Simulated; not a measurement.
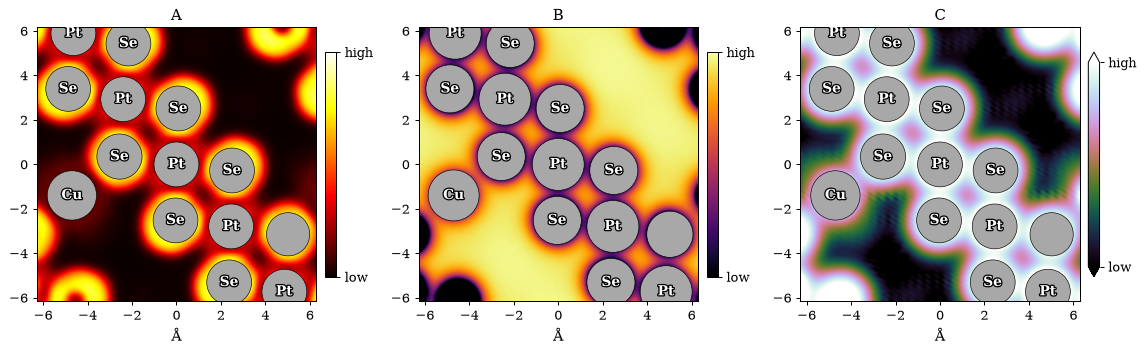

CuPt₁₆Se₃₂ (cell with a defect): 3 fields on the (011̄) plane of the calculation cell, with unlabelled colour scales. Grey discs cover the atomic cores.

The program warned that a starting moment wasn't kept; spin-polarised, but the moments vanished.

Theory: DFT PBE, scalar-relativistic, plane waves, PAW.

**Which field does each panel show? The fields are: electron localisation function, electrostatic potential energy of an electron and valence pseudo-density.**

Panel A: electron localisation function. Panel B: electrostatic potential energy of an electron (low next to the atoms, rising into the space between them). Panel C: valence pseudo-density. From the grid: Pt–Se (2.52 Å): ρ at the midpoint is about 0.57 e/Å³; the ELF is about 0.50 at the midpoint. Cu–Se (2.77 Å): ρ is about 0.25 e/Å³ halfway; the ELF is about 0.35 at the midpoint.

Time and hardware: the PBE relaxation behind this (49 atoms in its input) took 5.5 min (wall time) on 4 threads of AMD EPYC 9R45 (Zen 5), with a peak memory of 7.5 GiB. The host was shared with other jobs. The program was a development build.
